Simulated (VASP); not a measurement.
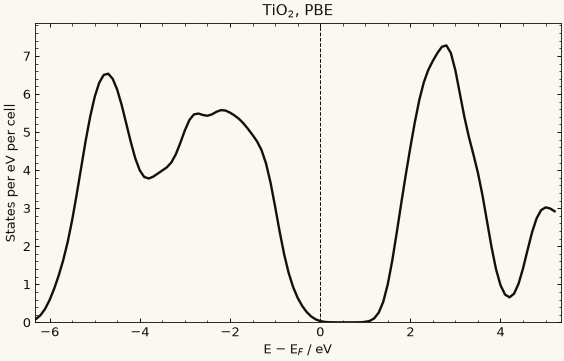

Density of states. Energies are counted from the Fermi level. The DOS curve is built from the levels of the k mesh with Gaussians 0.55 eV wide, which also blur the band edges; ripples of that width can come from the mesh.

Calculation on rutile TiO$_{2}$, space group P4_2/mnm, 6 atoms in the cell; a = 4.593 Å, c = 2.942 Å (tetragonal axes).

Method: PBE, VASP PAW PBE potentials, release 64 (Ti_sv, O), no spin polarisation, no spin-orbit coupling, 6×6×10 k mesh, 520 eV cutoff (VASP 6.6.1).

Metal or insulator, going by the density of states?

There is a gap; over the k points computed it is 1.87 eV (direct to within 0.02 eV).

LDA, GGA and most meta-GGA functionals understate gaps. The cell is at 7 GPa in this functional. The cell was derived from a database entry in an earlier step, so it needn't be the measured one.

Time and hardware: the PBE band structure behind this (6 atoms in its input) took 4.5 min of wall time on 2 MPI ranks of Intel Xeon Platinum 8488C (Sapphire Rapids). Launch command: `mpirun -np 2 vasp_std > vasp.out`. The host was shared with other jobs, which can slow a run.
